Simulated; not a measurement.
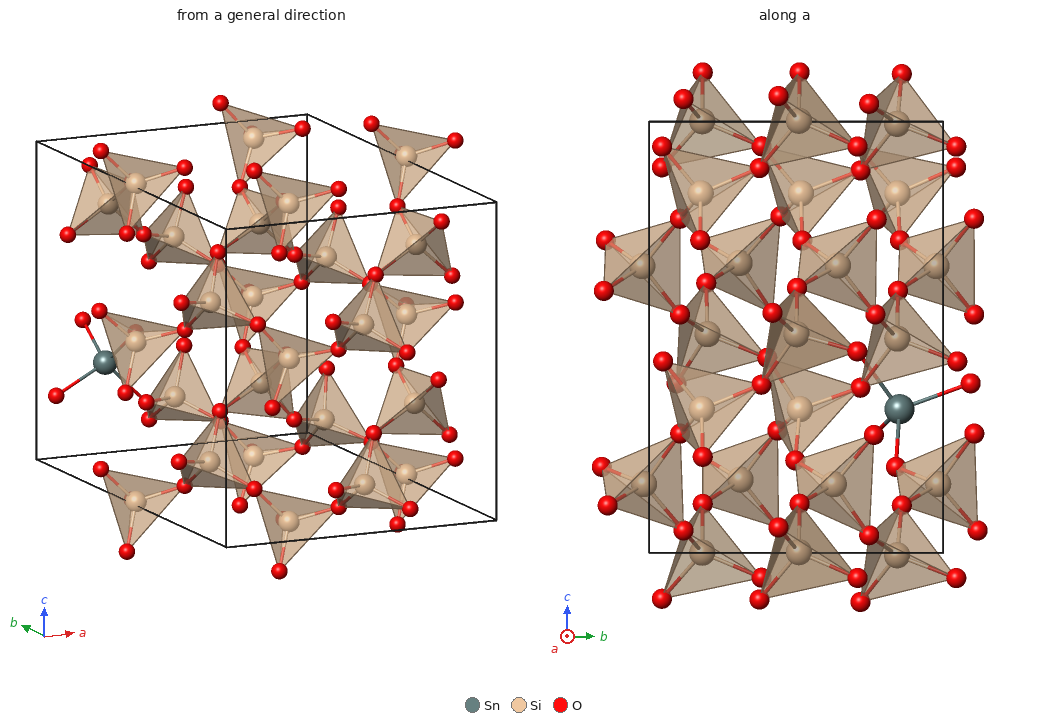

A polyhedral rendering, viewed from a general direction and along the a axis. The outline marks the simulation cell. A few atoms beyond the faces are included.

The composition is Si17SnO36.

What surrounds each Si atom?

Answer. Four O in a tetrahedral arrangement.

Give the coordination environment of Sn.

Answer. Four O in a tetrahedral arrangement.

In how many dimensions do the bonds extend?

Answer. The bonds build a three-dimensional framework.

What are the polyhedra, and do they share corners, edges or faces?

Answer. The polyhedra are SiO4 tetrahedra; they share corners.

The structure comes from a measured structure from the Crystallography Open Database, repeated into a supercell with a point defect put in. The atoms were relaxed in a fixed cell with DFT, PBE, plane-wave PAW, scalar-relativistic.

The run behind this (54 atoms in its input) took 20 min of wall time on one thread of Arm Neoverse V1, with a peak memory of 1.7 GiB. The host was shared, and the program was a development build.
